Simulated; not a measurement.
# Ga₁₅CoN₁₆ (cell with a defect): what the fields show

```xyz
32
Lattice="-4.5485 -4.5485 4.5485 4.5485 4.5485 4.5485 -4.5485 4.5485 -4.5485" Properties=species:S:1:pos:R:3 pbc="T T T"
Co   -4.5439    2.2614    2.2708
Ga   -4.5479   -0.0106    4.5430
Ga   -2.2727    2.2651    4.5425
Ga    0.0043    2.2614    2.2711
Ga   -2.2641   -0.0186    6.8168
Ga    0.0045    2.2612    6.8192
Ga   -4.5481    4.5332   -0.0010
Ga   -2.2666    6.8063   -0.0060
Ga   -4.5402    4.5330    4.5432
Ga   -6.8153    2.2652   -0.0007
Ga   -2.2757    4.5301    2.2737
Ga    0.0046    6.8099    2.2710
Ga   -6.8123   -0.0067    2.2741
Ga    0.0081    4.5382    4.5476
Ga   -2.2726    2.2578   -0.0009
Ga   -2.2759   -0.0068    2.2681
N    -5.6720    3.3904    3.4079
N    -1.1349    5.6704    1.1366
N    -3.4044    3.4008    5.6852
N    -1.1318    3.3988    3.4078
N     1.1438    5.6704    3.4053
N    -5.6816   -1.1511    3.4079
N    -1.1332    1.1252    5.6823
N     1.1423    3.3973    5.6823
N    -1.1318    1.1239    1.1342
N    -3.4076   -1.1498    5.6826
N    -3.4065    5.6737    3.4080
N    -5.6836    3.4009   -1.1433
N    -3.4075    5.6725   -1.1406
N    -5.6719    1.1324    1.1335
N    -3.4160    3.3899    1.1337
N    -3.4162    1.1326    3.4082
```

Spin-polarised.

Method: DFT PBE, scalar-relativistic, plane waves, PAW.

The density is the valence pseudo-density of a PAW calculation; it isn't the true density close to the nuclei.

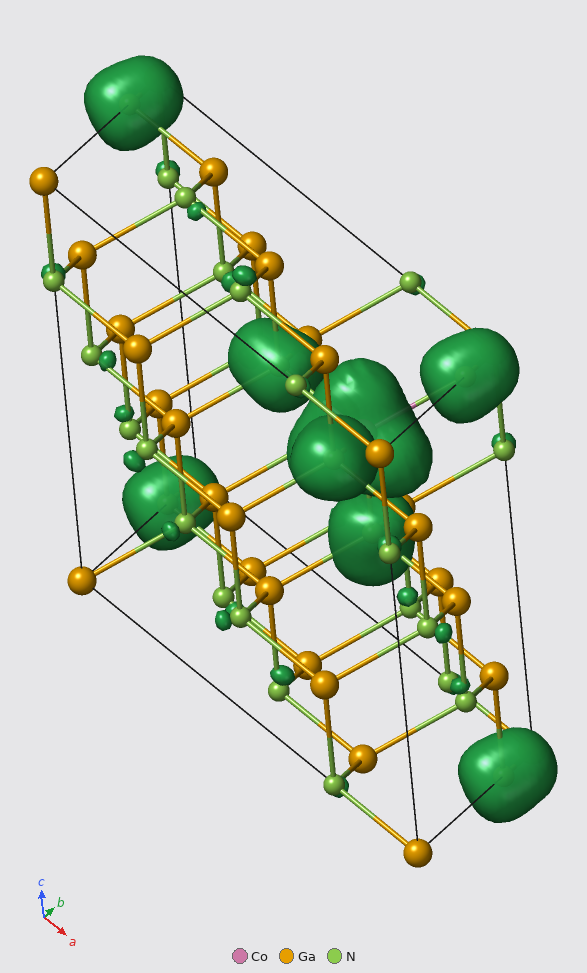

Figure 1. Isosurfaces of the spin density at +0.03 (green) and −0.03 e/Å³ (red), seen slightly off an axis. Sticks mark near contacts.

Question: Describe the spin distribution.

Answer: The largest spin moments sit on Co: +2.5 μB in one cell of 32 atoms, with smaller moments on other sites: N (up to +0.17 μB): a single local moment. The cell of the calculation (32 atoms) carries 4.0 μB of net spin moment. Only one sign reaches the isovalue.

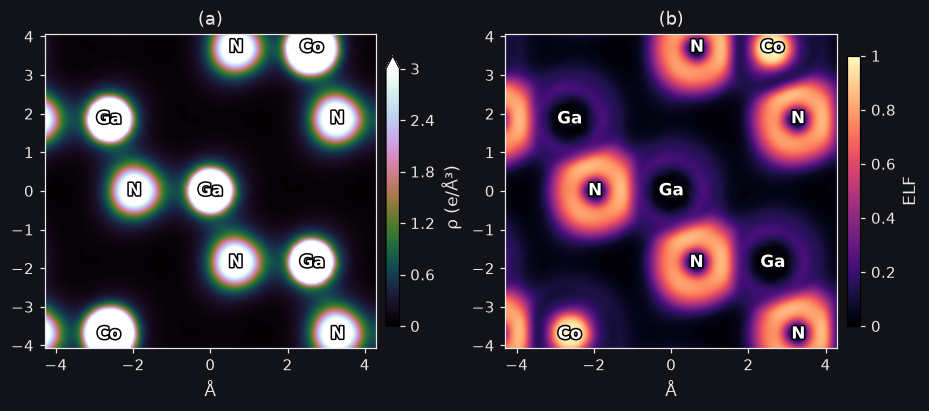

Figure 2. (a) valence charge density (pseudo); (b) electron localisation function on the (100) plane of the calculation cell.

Question: What do the fields say about this system?

Answer:
- The plane passes through Co, Ga and N nuclei.
- Co–N (1.96 Å): the density is about 0.77 e/Å³ at the midpoint; the ELF peaks at about 0.85 in the valence shell of N, 0.6 Å from its nucleus, and is about 0.30 at the midpoint.
- Ga–N (1.97 Å): ρ is about 0.73 e/Å³ halfway; the ELF peaks at about 0.85 in the valence shell of N, 0.7 Å from its nucleus, and is about 0.45 at the midpoint.
- Between the atoms the lowest density in this plane is 0.02 e/Å³.
- The features right at Co lie inside the PAW spheres, where the map follows smoothed inner orbitals and isn't to be read closely.

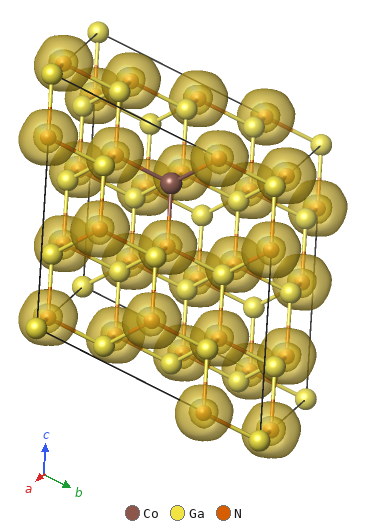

Figure 3. Isosurface of the ELF at 0.7 (yellow), seen slightly off an axis. Core shells and regions of very low density are left out. Sticks mark near contacts.

Question: What do the ELF domains correspond to?

Answer: The ELF exceeds this value in 16 regions wrapped around N (the valence shell of each), counted in one cell of 32 atoms. Regions shared between cells count once.

Time and hardware: the PBE relaxation behind this (32 atoms in its input) took 7.5 min of wall time on 4 threads of Arm Neoverse V1, with a peak memory of 1.7 GiB. Command: `dft run input.yaml --threads 4 --pin off --max-ram 10240MiB --backend cpu --events-out ev --progress --plain --runs-dir out`. The host was shared, and the program was a development build.
